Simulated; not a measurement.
The structure in question:

```xyz
8
Lattice="5.6169 0.0000 0.0000 0.0000 5.6169 0.0000 0.0000 0.0000 5.6169" Properties=species:S:1:pos:R:3 pbc="T T T"
Ge    0.0000    0.0000    0.0000
Se    2.8085    0.0000    0.0000
Ge    0.0000    2.8085    2.8085
Se    2.8085    2.8085    2.8085
Ge    2.8085    0.0000    2.8085
Se    0.0000    0.0000    2.8085
Ge    2.8085    2.8085    0.0000
Se    0.0000    2.8085    0.0000
```

What crystal do these data define?

Answer. The stoichiometry is GeSe. The structure has Fm-3m (No. 225) symmetry and a face-centred cubic lattice. It adopts the structure known as rock salt (NaCl type). The cell holds 8 atoms (4 Ge, 4 Se), Z = 4. Each Ge atom is coordinated by six Se in an octahedral arrangement at 2.81 Å. Se is coordinated by six Ge in an octahedral arrangement at 2.81 Å. The bonds build a three-dimensional framework.

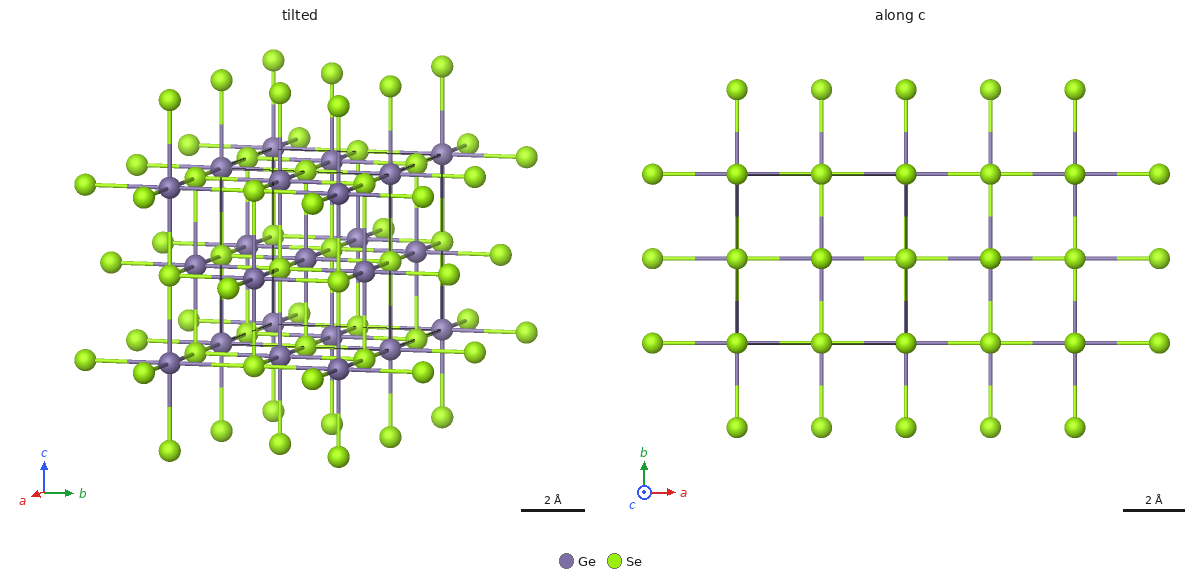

We look at a ball-and-stick model of the crystal slightly off an axis and along the c axis. The picture spans 2×1×1 cells, one conventional unit cell being drawn with solid lines. Some neighbours outside the box are added.

The starting point was a structure listed in the Materials Project. Earlier steps of the study may have refined or changed the cell and positions. It was set up as input for a calculation with the program.

The PBE+U single point behind this (2 atoms in its input) lasted 0.02 s of wall time on one thread of Arm Neoverse N1. Command: `dft run input.yaml --threads 1 --pin off --max-ram 1331MiB --backend cpu --events-out ev --progress --plain --runs-dir out`. The host was shared, and the program was a development build.
